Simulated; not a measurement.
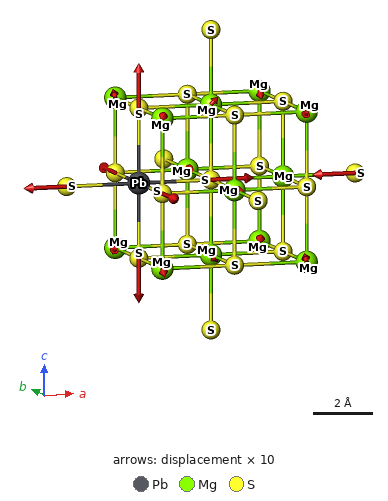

This is a relaxation of a defect cell of composition Mg₁₅PbS₁₆. The starting structure is drawn; red arrows show the displacements, magnified 10 times.

A ball-and-stick model of the atoms within 5.8 Å of the atom that moves most (axes of the conventional cell (2 times the calculation's cell) (origin shifted)), seen slightly off an axis. Lengths and directions refer to the drawn axes.

Case: Pb on a Mg site (a), charge +0, atoms relaxed at the host's cell.

The calculation used an electronic-structure code, DFT PBE, scalar-relativistic, plane waves, PAW.

Input
```yaml
crystal:
  lattice:
    - [5.2297549267, 5.2297549267, -5.2297549267]
    - [-5.2297549267, -5.2297549267, -5.2297549267]
    - [-5.2297549267, 5.2297549267, 5.2297549267]
  atoms:
    - { symbol: Pb, position: [0.25, 0.0, 0.75] }
    - { symbol: Mg, position: [0.5, 0.75, 0.75] }
    - { symbol: Mg, position: [0.75, 0.5, 0.75] }
    - { symbol: Mg, position: [0.75, 0.0, 0.25] }
    - { symbol: Mg, position: [0.0, 1.0, 0.0] }
    - { symbol: Mg, position: [0.25, 0.75, 0.0] }
    - { symbol: Mg, position: [0.5, 0.5, 0.0] }
    - { symbol: Mg, position: [0.75, 0.25, 0.0] }
    - { symbol: Mg, position: [0.0, 0.25, 0.75] }
    - { symbol: Mg, position: [0.5, 0.0, 0.5] }
    - { symbol: Mg, position: [0.75, 0.75, 0.5] }
    - { symbol: Mg, position: [0.0, 0.75, 0.25] }
    - { symbol: Mg, position: [0.25, 0.5, 0.25] }
    - { symbol: Mg, position: [0.5, 0.25, 0.25] }
    - { symbol: Mg, position: [0.0, 0.5, 0.5] }
    - { symbol: Mg, position: [0.25, 0.25, 0.5] }
    - { symbol: S, position: [0.25, 0.25, 0.0] }
    - { symbol: S, position: [0.5, 0.0, 0.0] }
    - { symbol: S, position: [0.75, 0.75, 0.0] }
    - { symbol: S, position: [0.75, 0.25, 0.5] }
    - { symbol: S, position: [0.0, 0.25, 0.25] }
    - { symbol: S, position: [0.25, 0.0, 0.25] }
    - { symbol: S, position: [0.5, 0.75, 0.25] }
    - { symbol: S, position: [0.75, 0.5, 0.25] }
    - { symbol: S, position: [0.0, 0.5, 0.0] }
    - { symbol: S, position: [0.5, 0.25, 0.75] }
    - { symbol: S, position: [0.75, 0.0, 0.75] }
    - { symbol: S, position: [0.0, 0.0, 0.5] }
    - { symbol: S, position: [0.25, 0.75, 0.5] }
    - { symbol: S, position: [0.5, 0.5, 0.5] }
    - { symbol: S, position: [0.0, 0.75, 0.75] }
    - { symbol: S, position: [0.25, 0.5, 0.75] }
  host:
    lattice:
      - [0.0, 2.6148774633, 2.6148774633]
      - [2.6148774633, 0.0, 2.6148774633]
      - [2.6148774633, 2.6148774633, 0.0]
    atoms:
      - { symbol: Mg, position: [0.0, 0.0, 0.0] }
      - { symbol: S, position: [0.5, 0.5, 0.5] }
basis:
  ecutwfc: 420
  xc_grid: 2
kpoints:
  mp_grid: { grid: [2, 2, 2], shift: [0.5, 0.5, 0.5] }
hamiltonian:
  xc: pbe
scf:
  occupations: { method: gaussian, width: 0.01 }
output:
  forces: true
  stress: false
  eigenvalues: true
  charged_corrections:
    defect_position: [0.25, 0.0, 0.75]
    epsilon: [[16.3551, 0.0, 0.0], [0.0, 16.3551, 0.0], [0.0, 0.0, 16.3551]]
relax:
  adjacent_minimum: "off"
  f_tol: 0.025
  max_steps: 45
```

Launched with:
```bash
dft run input.yaml --threads 4 --pin off --max-ram 6144MiB --backend cpu --events-out ev --progress --plain --runs-dir out
```

> Which element moves most?

Sulfur: up to 0.16 Å, against 0.04 Å for magnesium.

> What did the optimiser do to the structure, and how much energy did it gain?

Over 3 geometry steps the energy falls by 0.921 eV per cell of the calculation. Largest force component: 1.9 eV/Å at the start, 0.0009 eV/Å at the end. The largest moves, 0.16 Å, are those of S17, S18, S26, S28, S29 and S31. S29 goes along +a. By element the largest moves are S 0.16 Å, Mg 0.04 Å. Pb stays in place. The cell doesn't change. Near-neighbour distances that change, for instance: Mg13–S17 2.615 → 2.457 Å, Pb1–S17 2.615 → 2.772 Å, Mg10–S26 2.615 → 2.645 Å, Mg10–S20 2.615 → 2.588 Å. Bond angles that change, for instance: Mg2–S29–Mg12 180.0° → 174.3°, S28–Mg12–S29 90.0° → 95.7°, S19–Mg12–S28 90.0° → 86.6°.

Cost: the PBE relaxation behind this (32 atoms in its input) took 8 s of wall time on 4 threads (processor not recorded). The program was a development build.
